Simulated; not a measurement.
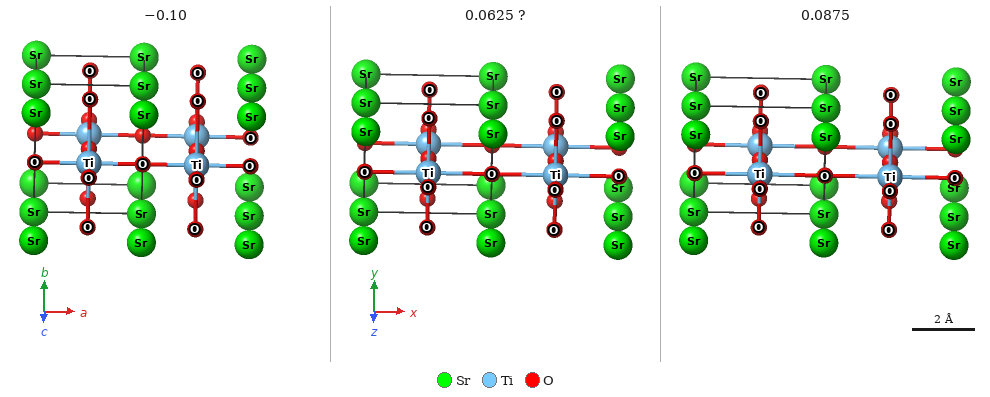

Energy scan for solid SrTiO3 (Pm-3m), in which the cell is strained along x and oppositely along y, with the atoms kept at their fractional coordinates. x, y and z are the Cartesian axes of the input. Style: ball-and-stick. Shown: the cell of the calculation, repeated 2 × 1 × 2 with one cell outlined, along the c axis, with a slight tilt.

All numbers below come from an electronic-structure code, DFT PBEsol, scalar-relativistic, plane waves, PAW. (plane-wave cutoff 420 eV; k-point mesh 8 × 8 × 8; occupations gaussian; smearing width 0.05 eV; no spin polarisation). Energies (free energies at the smearing named) are counted from the relaxed crystal.

```
 strain  ΔE (meV/atom)
−0.1000          206.8
−0.0500           46.9
 0.0000            0.0
 0.0125            2.9
 0.0250           11.4
 0.0375           26.0
 0.0625              ?
 0.0750          110.0
 0.0875          153.7
```

> Fill in the missing row.

A straight line between the two neighbours gives 82.0 meV/atom. A cubic through the four nearest rows (0.0250, 0.0375, 0.0750, 0.0875) gives, with Lagrange weights, (−0.2000)(11.4) + (0.5000)(26.0) + (1.0000)(110.0) + (−0.3000)(153.7) = 74.6 meV/atom. The calculation gives 74.7 meV/atom, so the cubic is 0.1 meV/atom too low and the straight line 7.3 meV/atom too high, as the curve bends upwards here.

The whole profile:

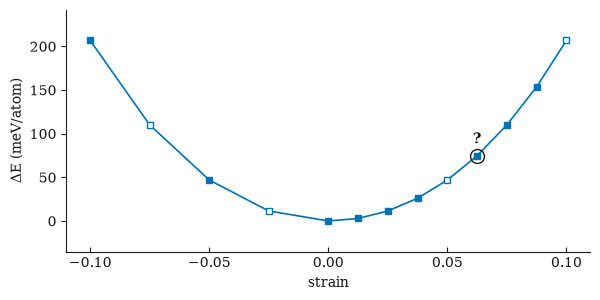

Cost: 9 of the runs behind this (PBEsol single point; inputs of 5 atoms) took 4.3 to 17 s of wall time each (median 14 s), on one thread of Arm Neoverse V1. Launch command: `dft run input.yaml --threads 1 --pin off --max-ram 2560MiB --backend cpu --events-out ev --progress --plain --runs-dir out`. The hosts were shared with other jobs. The program was a development build.
